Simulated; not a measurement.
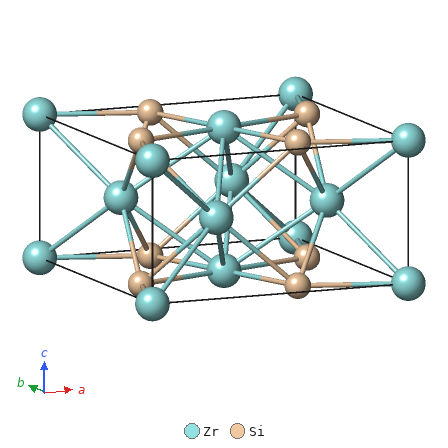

System: Zr₃Si₂, space group P4/mbm (No. 127). The picture shows the cell.

The given structure:
```xyz
10
Lattice="7.1084 0.0000 0.0000 0.0000 7.1084 0.0000 0.0000 0.0000 3.7051" Properties=species:S:1:pos:R:3 pbc="T T T"
Zr    1.2363    4.7905    1.8526
Zr    5.8722    2.3180    1.8526
Zr    2.3180    1.2363    1.8526
Zr    4.7905    5.8722    1.8526
Zr    0.0000    0.0000    0.0000
Zr    3.5542    3.5542    0.0000
Si    4.4211    0.8668    0.0000
Si    2.6874    6.2416    0.0000
Si    6.2416    4.4211    0.0000
Si    0.8668    2.6874    0.0000
```

Calculation: one atom of a crystal moved along a line, all else fixed, by plane-wave density functional theory with PAW datasets, free energies less that of the undisturbed cell; scalar-relativistic. Level: r2SCAN, no spin polarisation.

wave cutoff 500 eV; k mesh 6×6×10; occupations Gaussian; smearing width 0.15 eV; k shift (0, 0, 0) (mesh steps); start relaxed; moved atom 5; direction (−0.9517, 0.307, 0) (Cartesian unit vector).

Predict the energy change and force along the direction (sum over moved atoms) against displacement. The displacement takes the values −0.6, −0.2, 0.0, 0.4 Å.

The energy rises on both sides of the starting structure, which is therefore the lowest of these points. The energy change is 2.59 eV/cell at displacement −0.6 Å and 1.04 eV/cell at 0.4 Å; the lowest computed point is at displacement 0.0 Å (0.00 eV/cell), and no other minimum shows among the points. The force along the direction (sum over moved atoms) falls from 10.2 eV/Å at displacement −0.6 Å to −5.6 eV/Å at 0.4 Å, and changes sign near 0.0 Å.

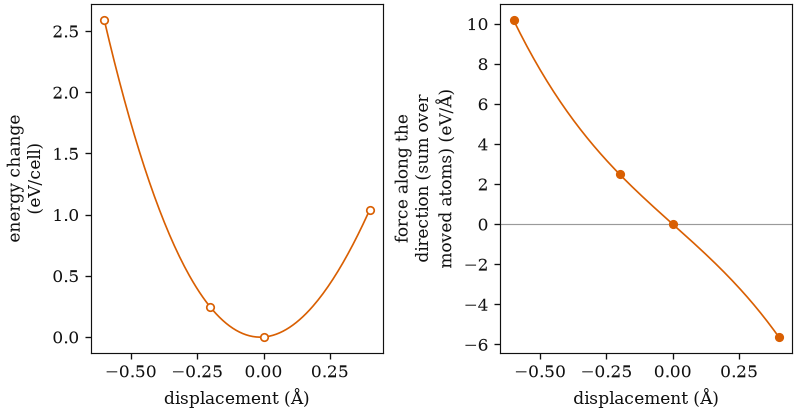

Run times: 4 of the runs behind this (r2SCAN single point; inputs of 10 atoms) took 30 s to 2.2 min of wall time each, on 2 threads of Arm Neoverse V1 or virtual AMD Turin (Zen 5). Launch command: `dft run input.yaml --threads 2 --pin off --max-ram 5120MiB --backend cpu --events-out ev --progress --plain --runs-dir out`. The hosts were shared with other jobs. The program was a development build.
